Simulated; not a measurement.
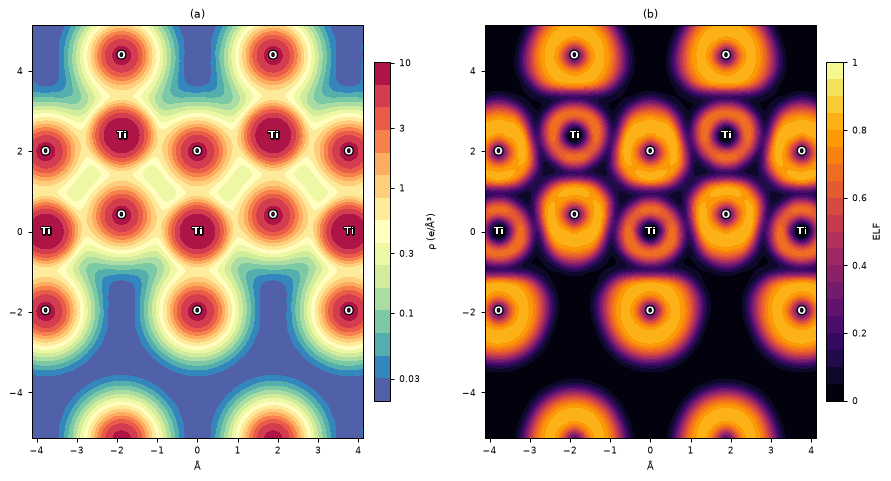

Figure 1: TiO2. (a) valence electron density; (b) ELF on the (010) plane of the conventional cell.

Space group I4₁/amd (the run itself found C2/c); a cell that goes back to a database of computed crystals (as listed there, or changed since), not necessarily the ambient phase; started from the database structure prototype, which need not be the ambient phase; computed without spin polarisation.

Level of theory: DFT, PBEsol, plane waves, PAW.

Core electrons are frozen (PAW), and the valence fields are smoothed inside the atomic spheres.

The calculation's input:

```
crystal:
  lattice:
    - [2.6861077653, -2.6861719524, -0.0195642582]
    - [2.6861077653, 2.6861719524, -0.0195642582]
    - [-2.6488176844, 0.0, 4.8695033964]
  atoms:
    - { symbol: Ti, position: [0.1251061462, 0.8748938538, 0.25] }
    - { symbol: Ti, position: [0.8748938538, 0.1251061462, 0.75] }
    - { symbol: O, position: [0.3313992509, 0.0816161485, 0.6629152268] }
    - { symbol: O, position: [0.6686007491, 0.9183838515, 0.3370847732] }
    - { symbol: O, position: [0.9183838515, 0.6686007491, 0.8370847732] }
    - { symbol: O, position: [0.0816161485, 0.3313992509, 0.1629152268] }
kpoints:
  mp_grid: { grid: [6, 6, 6] }
hamiltonian:
  xc: pbesol
scf:
  occupations: { method: fermi_dirac, width: 0.02 }
relax:
  f_tol: 0.005
  cell: {}
output:
  write_density: true
  write_potential: true
  elf: true
  volumetric_format: npy
```

Launched as:

```sh
dft run input.yaml --threads 4 --pin off --max-ram 6451MiB --backend cpu --events-out ev --progress --plain --runs-dir out
```

Below, planes, directions and counts refer to the conventional cell (a = 3.77 Å, b = 3.77 Å, c = 9.55 Å, α = 90.00°, β = 90.00°, γ = 90.00°).

The fields are those of the run's last geometry, not of the input's.

### What do the fields say about this system?

- The plane passes through Ti and O nuclei.
- Ti–O (1.93 Å): ρ at the midpoint is about 0.75 e/Å³; the ELF peaks at about 0.85 in the valence shell of O, 0.6 Å from its nucleus, and is about 0.25 at the midpoint; no shared electron pair shows on this line.
- Ti–O (1.98 Å): ρ is about 0.67 e/Å³ halfway; the ELF peaks at about 0.85 in the valence shell of O, 0.6 Å from its nucleus, and is about 0.20 at the midpoint: no shared electron pair shows on this line.
- Between the atoms the lowest density in this plane is 0.02 e/Å³.
- The features right at Ti lie inside the PAW spheres, where the map follows smoothed inner orbitals and isn't to be read closely.

### Metal or insulator at this level of theory?

It is gapped, with a Kohn–Sham gap of 2.2 eV on the k-point mesh (the band edges may lie off the mesh, which would make the gap smaller).

Cost: the PBEsol relaxation behind this (6 atoms in its input) took 7.8 s of wall time on 4 threads of Intel Xeon 6975P-C (Granite Rapids), with a peak memory of 0.52 GiB. The host was shared, so the time is rough. The program was a development build.
